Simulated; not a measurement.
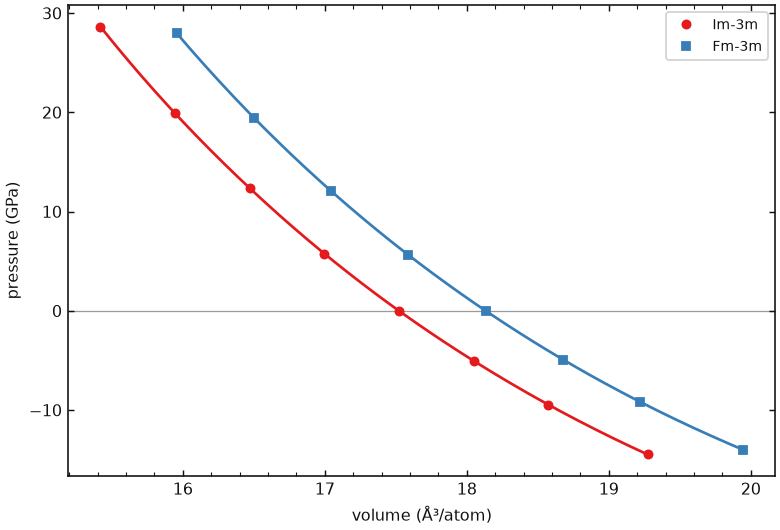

The picture above shows the pressure against volume, with one curve for each structure, for Nb.

How it was computed, with an electronic-structure code: third-order Birch-Murnaghan fit to density functional energies at scaled volumes of the given relaxed cell, shape and atoms relaxed at each volume (as far as symmetry leaves them free); energies count from the fitted minimum; plane waves with PAW datasets, Γ-centred k mesh. Level: PBEsol, no spin polarisation.

wave cutoff 420 eV; k mesh 18×18×18; occupations Gaussian; smearing width 0.1 eV.

### Order the curves by fitted equilibrium volume, smallest first.

Im-3m 17.52, Fm-3m 18.13 Å³/atom.

### Order the curves by fitted bulk modulus, smallest first.

Fm-3m 175, Im-3m 179 GPa.

### For Im-3m: read off the course of the pressure.

It falls from 28.64 GPa at volume 15.419 Å³/atom to −14.48 GPa at 19.274 Å³/atom, and changes sign near 17.52 Å³/atom.

### For Fm-3m: read off the course of the pressure.

It falls from 27.97 GPa at volume 15.957 Å³/atom to −14.01 GPa at 19.947 Å³/atom, and changes sign near 18.13 Å³/atom.

Wall time of the runs, where recorded: PBEsol single point (14 runs), 1 to 6.2 s each; PBEsol cell relaxation (2 runs), 14 to 19 s each. They ran on one thread of various AMD EPYC, Arm Neoverse and Intel Xeon processors. The times give a sense of scale, and aren't a controlled comparison. The hosts were shared, so the times are rough. The program was a development build.
